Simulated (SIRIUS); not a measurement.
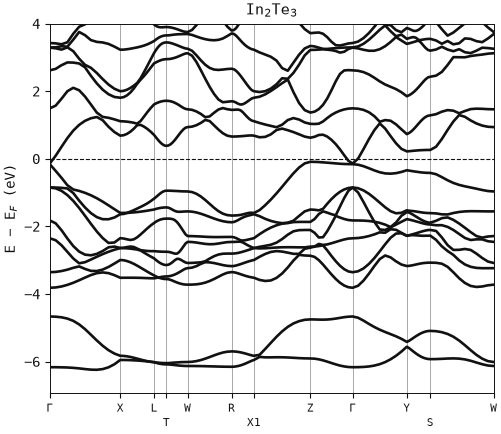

Band structure. Energies are counted from the Fermi level. The path runs straight from each named point to the next.

System: In2Te3, space group Imm2, 5 atoms in the primitive cell.

```cif
data_structure
_symmetry_space_group_name_H-M 'Imm2'
_symmetry_Int_Tables_number 44
_cell_length_a 4.4742
_cell_length_b 13.4136
_cell_length_c 6.4487
_cell_angle_alpha 90.000
_cell_angle_beta 90.000
_cell_angle_gamma 90.000
_cell_volume 387.02
loop_
_atom_site_label
_atom_site_type_symbol
_atom_site_symmetry_multiplicity
_atom_site_Wyckoff_symbol
_atom_site_fract_x
_atom_site_fract_y
_atom_site_fract_z
_atom_site_occupancy
Te1 Te 4 d 0.00000 0.34755 0.02343 1
Te2 Te 2 a 0.00000 0.00000 0.97318 1
In1 In 4 d 0.50000 0.33869 0.74005 1
```

Method: LDA, all-electron FP-LAPW, no spin polarisation, no spin-orbit coupling, 7×7×7 k mesh, Fermi-Dirac smearing of 0.05 eV (SIRIUS).

Q: Is there a gap at the Fermi level?

A: A metal: 1 band crosses the Fermi level along this path.

Q: What closes the gap that the band count would allow?

A: The first band beyond the electron count dips to 0.14 eV below the Fermi level at Γ, under the top of the band before it at Z: an overlap of 0.05 eV. The holes that balance these electrons are too few to show here, so the Fermi level is uncertain on this mesh.

Spin-orbit coupling is left out, which matters for Te and In. The bands overlap only a little at an even electron count, and semilocal functionals can close small gaps, so the real material need not be a metal. The k mesh is thin for a metal, so its Fermi level is uncertain. The cell is a database's computed one. Bands are joined in order of energy, so crossings between the computed points show as kinks or gaps. In reduced coordinates of the cell that was run, X is (0.278, −0.278, −0.278), L is (0.086, −0.47, −0.086), T is (0, −0.5, 0), W is (−0.25, −0.25, −0.25), R is (0, 0, −0.5), X1 is (−0.278, 0.278, −0.722), Z is (−0.5, 0.5, −0.5), Y is (−0.308, −0.308, 0.308) and S is (−0.5, 0, 0).

Time and hardware: the LDA band structure behind this (5 atoms in its input) took 25 min (wall time) on one thread of Arm Neoverse V2. The host was shared with other jobs, which can slow a run.
